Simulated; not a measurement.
## Energy of AlRu along a shift of atoms along one path

System: AlRu (Pmma, 4 atoms in the cell).
Method: DFT PBE, scalar-relativistic, plane waves, PAW, PAW set soft_1, no spin polarisation.

The 5 runs differ only in the geometry, by a shift of atoms along one path in a fixed cell. The shift s is measured from run 3: Ru4 moves along the Cartesian direction (1.00, 0.00, 0.00), and Ru3 with it in fixed proportion. The structure derives from an entry of the Crystallography Open Database.

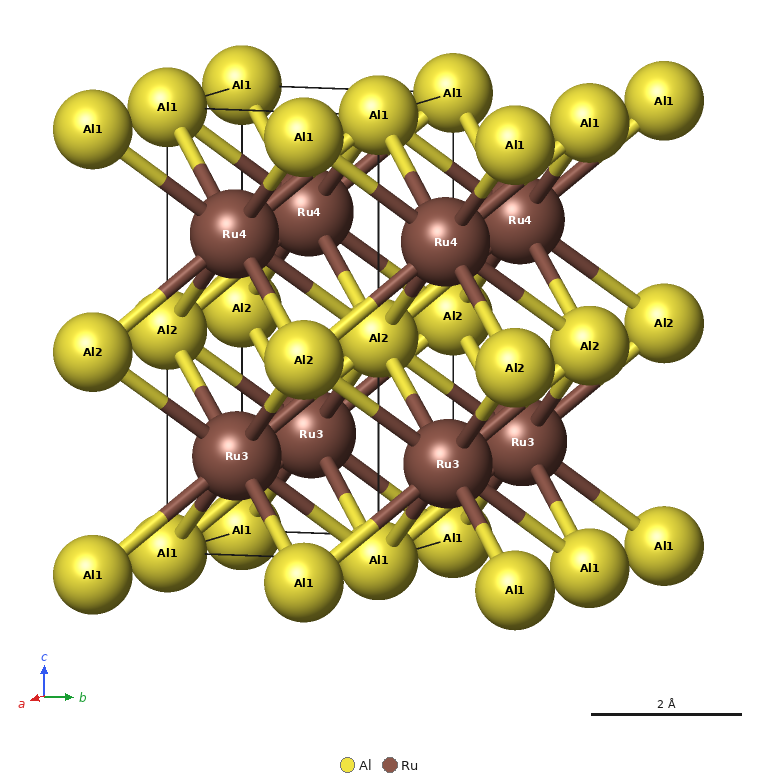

Figure 1. The structure of run 3 (ball-and-stick view of the cell of the calculation, repeated 2 × 2 × 1, seen slightly off an axis; atoms are numbered from 1 in the order of the input). An atom can appear more than once, as a periodic image.

### Input of run 3
```yaml
crystal:
  lattice:
    - [3.0038895946, 0.0, 0.0]
    - [0.0, 3.0038895946, 0.0]
    - [0.0, 0.0, 6.0077791893]
  atoms:
    - { symbol: Al, position: [0.0, 0.0, 0.0] }
    - { symbol: Al, position: [0.0, 0.0, 0.5] }
    - { symbol: Ru, position: [0.4838209766, 0.5, 0.25] }
    - { symbol: Ru, position: [0.5161790234, 0.5, 0.75] }
basis:
  ecutwfc: 420
kpoints:
  mp_grid: { grid: [14, 14, 8] }
hamiltonian:
  xc: pbe
  pseudopotentials: { kind: paw, paw: { folder: soft_1 } }
scf:
  occupations: { method: gaussian, width: 0.15 }
output:
  forces: true
  stress: true
  eigenvalues: true
```

Command:
```bash
dft run input.yaml --threads 2 --pin off --max-ram 4096MiB --backend cpu --events-out ev --progress --plain --runs-dir out
```

Lattice vectors (Å) and fractional positions of run 3:
```
   3.003890    0.000000    0.000000
   0.000000    3.003890    0.000000
   0.000000    0.000000    6.007779
Al  0.000000  0.000000  0.000000
Al  0.000000  0.000000  0.500000
Ru  0.483821  0.500000  0.250000
Ru  0.516179  0.500000  0.750000
```

Run 4 differs from it as follows:
```diff
-    - { symbol: Ru, position: [0.4838209766, 0.5, 0.25] }
-    - { symbol: Ru, position: [0.5161790234, 0.5, 0.75] }
+    - { symbol: Ru, position: [0.4784279688, 0.5, 0.25] }
+    - { symbol: Ru, position: [0.5215720312, 0.5, 0.75] }
```

### Results, with one run withheld

```tsv
run	shift s of Ru4 (Å)	free energy per atom, from the lowest run given (meV)	pressure (GPa)	force along the path (eV/Å)
1	−0.0324	0.00	0.05	−0.293
2	−0.0162	1.78	0.12	−0.584
3	0.0000	4.73	0.23	−0.873
4	0.0162	?	?	?
5	0.0324	14.10	0.57	−1.439
```

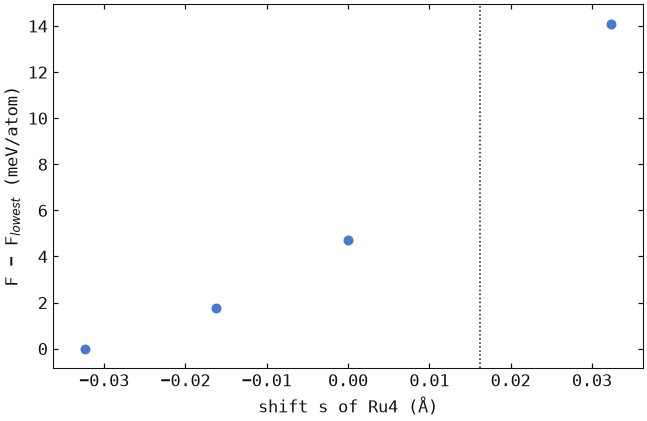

Figure 2. Free energy per atom of the runs given; the dotted line marks run 4.

What should run 4 give?

A quadratic polynomial in the coordinate, fitted to the 4 runs given, misses them by under 0.01 meV per atom. With x = s + 0.0040, it reads F = 3.8927 + 199.92 x + 2211.8 x² (meV per atom). At run 4 it gives 8.83 meV per atom, and the run itself gives 8.84. The slope of the fit gives a force −dF/ds of −1.157 eV/Å along the path (summed over the atoms that move), and the printed forces give −1.158 eV/Å. The fit has no minimum inside this range.

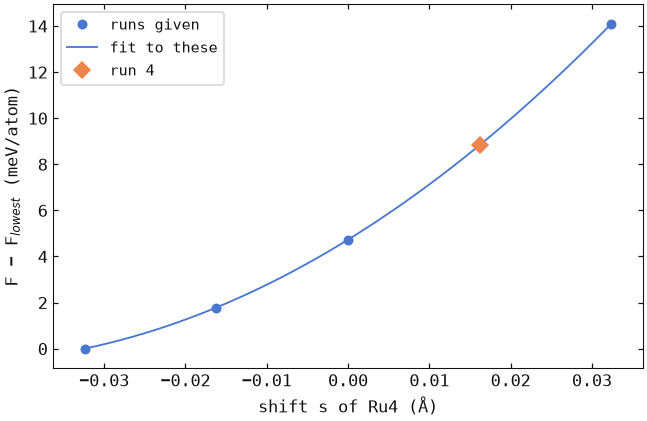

Figure 3. The fit and the withheld run.

### Output, shortened to warnings, some set-up lines, iterations and results (run 4)
```
Basis set: ecut = 420 eV, 1013 PW (Γ), exchange–correlation on 48×48×90 points (8 copies of the dense FFT grid, shifted against one another)
Symmetry: 8 space group operations
k-points: 320 of 1568
Initial density: superposition of atomic densities (chi_scale 0.1, normalization cell, long waves kept (reshape's long-wave potential 0.00 eV rms))
[...]
SCF iter   1: F=—  HF=-12836.768571 eV  |F-HF|=—  |Δ(HF+E_count)|=         —  Δρ=1.09e-1  dr2=7.79e0  ethr=3.10e-3  ⟨swp⟩=5.4  Hψ=30493  notcnv=0
SCF iter   2: F=—  HF=-12835.255090 eV  |F-HF|=—  |Δ(HF+E_count)|=    1.51e0  Δρ=4.44e-2  dr2=1.13e0  ethr=3.10e-3  ⟨swp⟩=2.5  Hψ=16059  notcnv=0  defer=46
SCF iter   3: F=—  HF=-12835.007440 eV  |F-HF|=—  |Δ(HF+E_count)|=   2.48e-1  Δρ=9.73e-3  dr2=2.82e-2  ethr=2.98e-3  ⟨swp⟩=2.0  Hψ=11332  notcnv=0  defer=46
SCF iter   4: F=—  HF=-12835.003207 eV  |F-HF|=—  |Δ(HF+E_count)|=   4.23e-3  Δρ=1.77e-3  dr2=1.66e-3  ethr=7.43e-5  ⟨swp⟩=2.1  Hψ=12672  notcnv=0  defer=46
SCF iter   5: F=—  HF=-12835.002544 eV  |F-HF|=—  |Δ(HF+E_count)|=   6.63e-4  Δρ=5.46e-4  dr2=2.10e-4  ethr=4.37e-6  ⟨swp⟩=2.3  Hψ=11968  notcnv=0  defer=46
SCF iter   6: F=—  HF=-12835.002492 eV  |F-HF|=—  |Δ(HF+E_count)|=   5.14e-5  Δρ=5.54e-5  dr2=1.96e-6  ethr=5.53e-7  ⟨swp⟩=2.2  Hψ=10913  notcnv=0  defer=46
SCF iter   7: F=—  HF=-12835.002507 eV  |F-HF|=—  |Δ(HF+E_count)|=   1.48e-5  Δρ=1.18e-5  dr2=1.09e-7  ethr=2.63e-10  ⟨swp⟩=6.1  Hψ=34110  notcnv=0
SCF iter   8: F=-12835.002507 eV  HF=-12835.002507 eV  |F-HF|=1.86e-10  |Δ(HF+E_count)|=   1.76e-8  Δρ=1.39e-6  dr2=7.50e-10  ethr=2.63e-10  ⟨swp⟩=4.0  Hψ=22553  notcnv=0
SCF 1 converged in 8 iterations: F = -12835.002507 eV  dr2 = 7.50e-10
SCF converged after 8 iterations
Free energy (F): -12835.002507 eV
Harris-Foulkes:  -12835.002507 eV  (|F-HF|=1.86e-10)
Internal energy: -12834.961240 eV  (E = F + TS)
E sigma→0 (E₀):  -12834.981874 eV
Entropy (-TS):   -0.041267 eV (-10.317 meV/atom)
Fermi energy:    15.769300 eV
--- Per-component energies (eV) ---
  E_band       = -251.861099
  E_kinetic    = 975.146708
  E_local      = -3646.659553  (includes V_loc(G=0)·N_el)
  E_nonlocal   = 850.678967
  E_hartree    = 1322.834255
  E_xc         = -418.365464
  E_vxc        = -492.193692  (∫ρ·V_xc dr)
  E_paw        = -7945.348682  (= ΣΔE_a)
  E_vpaw       = -584.503137  (= ΣTr[D̂ρ^β])
  E_aug_tail   = 0.001322  (compensation charges beyond the density's cutoff)
  E_ewald      = -3973.248793
  E_smearing   = -0.041267  (= −TS)
  E_closure    = 0.000000  (closes the sum)
  Σ components = -12835.002507   (vs F -12835.002507, Δ=0.00e0)
--- Forces (eV/Å), atoms counted from 1 ---
  atom   1  Al     0.00000000    -0.00000000    -0.00000000
  atom   2  Al     0.00000000    -0.00000000     0.00000000
  atom   3  Ru     0.57892631     0.00000000     0.00000000
  atom   4  Ru    -0.57892631     0.00000000     0.00000000
  max |Σ_I F_I| component: 3.94e-31 eV/Å
--- Stress (GPa, compression-positive) ---
        0.333468       0.000000       0.000000
        0.000000       0.505682       0.000000
        0.000000       0.000000       0.299773
  P = ⅓ Tr σ = 0.3796 GPa (3.796 kbar)
```

Timing: 5 timed runs behind this (PBE single point; inputs of 4 atoms) needed 3.4 to 4 s of wall time each (median 3.5 s), on 2 threads of AMD EPYC 9R45 (Zen 5). The hosts were shared with other jobs. The program was a development build.
